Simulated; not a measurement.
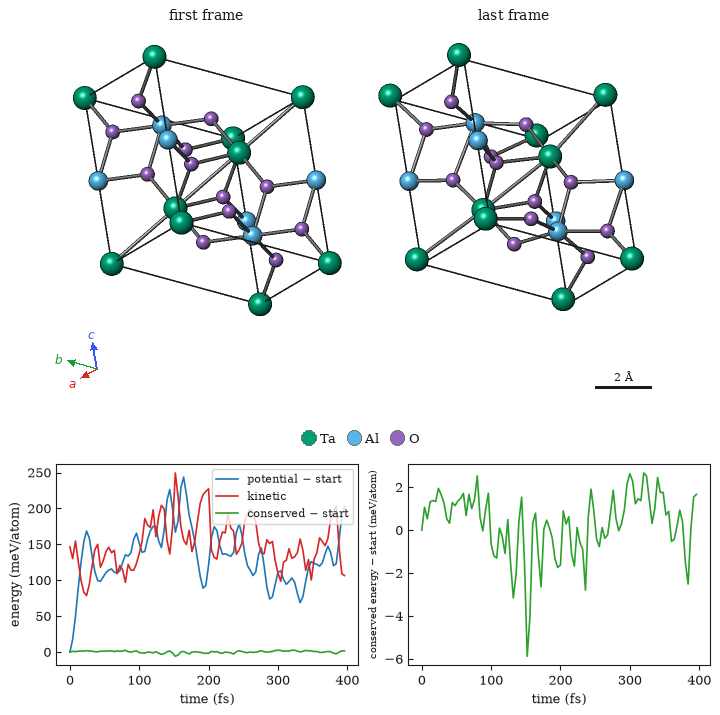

A Born-Oppenheimer molecular dynamics run of an 18-atom cell of TaAlO₄ (set up in Cmmm), 396 fs long. Style: ball-and-stick. Shown: the simulation cell, from a free direction. Bonds to atoms that aren't drawn are left out.

Theory: DFT PBEsol, scalar-relativistic, plane waves, PAW. Set-up: plane-wave cutoff 420 eV; k-point mesh 2 × 2 × 2; Fermi-Dirac smearing 0.103 eV; volume 1.04 times that of the reference cell; Langevin thermostat and barostat (NPT); set temperature 1200 K; time step 4 fs; friction 0.02 per fs; target pressure 0 GPa.

The input:
```yaml
crystal:
  lattice:
    - [-3.2667866027, -3.3231516998, 3.0536097588]
    - [-3.2667866027, 3.3231516998, 3.0536097588]
    - [-6.5335732053, 0.0, -3.0536097588]
  atoms:
    - { symbol: Ta, position: [0.3333333333, 0.3333333333, 0.6666666667] }
    - { symbol: Ta, position: [0.6666666667, 0.6666666667, 0.3333333333] }
    - { symbol: Ta, position: [0.0, 0.0, 0.0] }
    - { symbol: Al, position: [0.3333333333, 0.3333333333, 0.1666666667] }
    - { symbol: Al, position: [0.6666666667, 0.6666666667, 0.8333333333] }
    - { symbol: Al, position: [1.0, 1.0, 0.5] }
    - { symbol: O, position: [0.1027326667, 0.1027326667, 0.2054653333] }
    - { symbol: O, position: [0.436066, 0.436066, 0.872132] }
    - { symbol: O, position: [0.7693993333, 0.7693993333, 0.5387986667] }
    - { symbol: O, position: [0.6317703333, 0.0348963333, 0.1666666667] }
    - { symbol: O, position: [0.9651036667, 0.3682296667, 0.8333333333] }
    - { symbol: O, position: [0.298437, 0.701563, 0.5] }
    - { symbol: O, position: [0.0348963333, 0.6317703333, 0.1666666667] }
    - { symbol: O, position: [0.3682296667, 0.9651036667, 0.8333333333] }
    - { symbol: O, position: [0.701563, 0.298437, 0.5] }
    - { symbol: O, position: [0.2306006667, 0.2306006667, 0.4612013333] }
    - { symbol: O, position: [0.563934, 0.563934, 0.127868] }
    - { symbol: O, position: [0.8972673333, 0.8972673333, 0.7945346667] }
basis:
  ecutwfc: 420
kpoints:
  mp_grid: { grid: [2, 2, 2], shift: [0.5, 0.5, 0.5] }
hamiltonian:
  xc: pbesol
scf:
  occupations: { method: fermi_dirac, width: 0.1034 }
  lower_state_search: "off"
  convergence: { dr2_threshold: 1.0e-07 }
output:
  forces: true
  stress: true
md:
  timestep: 4.0
  n_steps: 99
  ensemble: npt_langevin
  temperature: 1200.0
  initial_velocities: maxwell_boltzmann
  seed: 15450
  friction: 0.02
  pressure: 0.0
```

Run as
```bash
dft run input.yaml --threads 4 --pin off --max-ram 5120MiB --backend cpu --events-out ev --progress --plain --runs-dir out
```

> How well is the energy conserved, and can the run be trusted?

The conserved quantity moves between −5.9 and 2.7 meV per atom from its start, in jumps that begin near 0 fs. That is too much for reliable dynamics. The time step of 4 fs is long for the fastest vibrations here (lightest element oxygen). The mean temperature in the second half is 1165 K (standard deviation 220 K). The potential energy in the second half lies on average 126 meV per atom above the first frame. The mean pressure there is −4.6 GPa. The volume ends −3.8 % from the start.

The run took about 5 core-minutes on a shared host.
